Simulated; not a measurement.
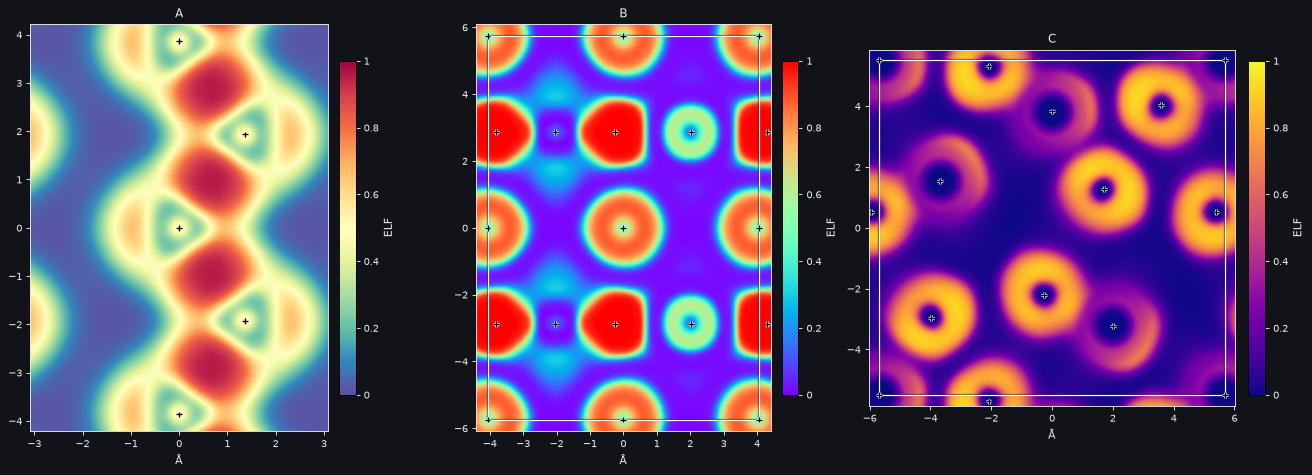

The ELF of 3 systems, each on a plane through atoms (crosses mark nuclei in the plane).

Method: DFT PBE, scalar-relativistic, plane waves, PAW.

System 1: Si, the (011) plane of the conventional cell. Space group Fd-3m.

```
Si
1.0
     5.46968    0.00000    0.00000
     0.00000    5.46968    0.00000
     0.00000    0.00000    5.46968
Si
8
Direct
  0.25000 0.25000 0.25000
  0.75000 0.75000 0.25000
  0.75000 0.25000 0.75000
  0.25000 0.75000 0.75000
  0.00000 0.00000 0.00000
  0.50000 0.50000 0.00000
  0.50000 0.00000 0.50000
  0.00000 0.50000 0.50000
```

System 2: K$_{2}$NaAlH$_{6}$, the (011) plane of the conventional cell. Space group Fm-3m; a cell that goes back to a database of computed crystals (as listed there, or changed since), not necessarily the ambient phase.

```
CELL_PARAMETERS angstrom
8.12372 0.00000 0.00000
0.00000 8.12372 0.00000
0.00000 0.00000 8.12372
ATOMIC_POSITIONS crystal
K 0.25000 0.25000 0.25000
K 0.75000 0.75000 0.25000
K 0.75000 0.25000 0.75000
K 0.25000 0.75000 0.75000
K 0.75000 0.25000 0.25000
K 0.25000 0.75000 0.25000
K 0.25000 0.25000 0.75000
K 0.75000 0.75000 0.75000
Na 0.50000 0.00000 0.00000
Na 0.00000 0.50000 0.00000
Na 0.00000 0.00000 0.50000
Na 0.50000 0.50000 0.50000
Al 0.00000 0.00000 0.00000
Al 0.50000 0.50000 0.00000
Al 0.50000 0.00000 0.50000
Al 0.00000 0.50000 0.50000
H 0.00000 0.21886 0.00000
H 0.50000 0.71886 0.00000
H 0.50000 0.21886 0.50000
H 0.00000 0.71886 0.50000
H 0.78114 0.00000 0.00000
H 0.28114 0.50000 0.00000
H 0.28114 0.00000 0.50000
H 0.78114 0.50000 0.50000
H 0.50000 0.28114 0.00000
H 0.00000 0.78114 0.00000
H 0.00000 0.28114 0.50000
H 0.50000 0.78114 0.50000
H 0.21886 0.00000 0.00000
H 0.71886 0.50000 0.00000
H 0.71886 0.00000 0.50000
H 0.21886 0.50000 0.50000
H 0.50000 0.00000 0.28114
H 0.00000 0.50000 0.28114
H 0.00000 0.00000 0.78114
H 0.50000 0.50000 0.78114
H 0.00000 0.00000 0.21886
H 0.50000 0.50000 0.21886
H 0.50000 0.00000 0.71886
H 0.00000 0.50000 0.71886
```

System 3: Sb$_{2}$S$_{3}$, the (010) plane of the conventional cell. Space group Pnma; changed on purpose from its base cell (volume × 0.91, shape and atoms relaxed).

> Match each panel to its system.

Panel A is system 1, Si: the plane holds Si. Si–Si (2.37 Å): the ELF peaks at about 0.95 between the atoms, as expected for localised, covalent bonding. Panel B is system 2, K$_{2}$NaAlH$_{6}$: the plane holds K, Na, Al and H. Al–H (1.78 Å): the ELF climbs to about 1 towards the hydrogen. Panel C is system 3, Sb$_{2}$S$_{3}$: the plane holds Sb and S. Sb–S (2.50 Å): the ELF peaks at about 0.85 in the valence shell of S, 0.8 Å from its nucleus, and is about 0.60 at the midpoint.

Wall times: PBE cell relaxation (2 runs, 2 to 10 atoms), 1.9 to 5.8 s each on 2 to 4 threads; PBE fixed-volume relaxation (20 atoms), 3.4 min on 8 threads. They ran on AMD EPYC 7B13 (Zen 3) or Arm Neoverse V1. Launch command of the longest: `dft run input.yaml --threads 8 --pin off --max-ram 22528MiB --backend cpu --events-out ev --progress --plain --runs-dir out`. This isn't a like-for-like benchmark. The hosts were shared, and the program was a development build.
